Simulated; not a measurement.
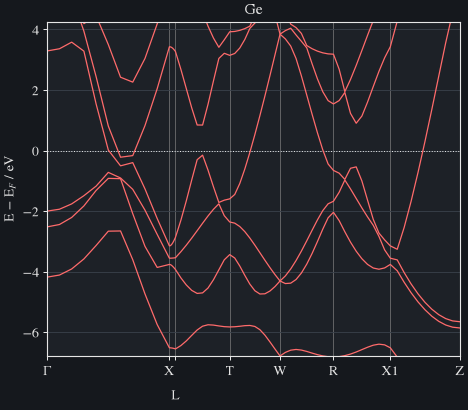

Band structure of Ge, space group Imma (No. 74), 2 atoms in the primitive cell, strain z fixed volume of −0.02 (a = 3.94 Å, b = 3.94 Å, c = 3.94 Å, α = 100.39°, β = 94.32°, γ = 138.10°). Level of theory: PBEsol, all-electron LAPW, no spin polarisation, no spin-orbit coupling, 11×11×11 k mesh, Fermi-Dirac smearing of 0.05 eV. Energies are counted from the Fermi level. The path runs straight from each named point to the next.

A metal: bands cross the Fermi level along this path. At W the nearest levels lie 4.31 eV below and 3.84 eV above the Fermi level.

This isn't the form of Ge at room conditions, which is diamond. Bands are joined in order of energy, so crossings between the computed points show as kinks or gaps. In reduced coordinates of the cell that was run, X is (0.319, 0.319, −0.319), L is (0.291, 0.348, −0.291), T is (0, 0.5, 0), W is (0.25, 0.25, 0.25), R is (0.5, 0, 0), X1 is (0.681, −0.319, 0.319) and Z is (0.5, −0.5, 0.5).

Cost: the PBEsol band structure behind this (2 atoms in its input) took 81 s (wall time) on one thread of Intel Xeon at 2.5 GHz (Skylake/Cascade Lake), with a peak memory of 0.6 GiB. The host was shared, and the program was a development build.
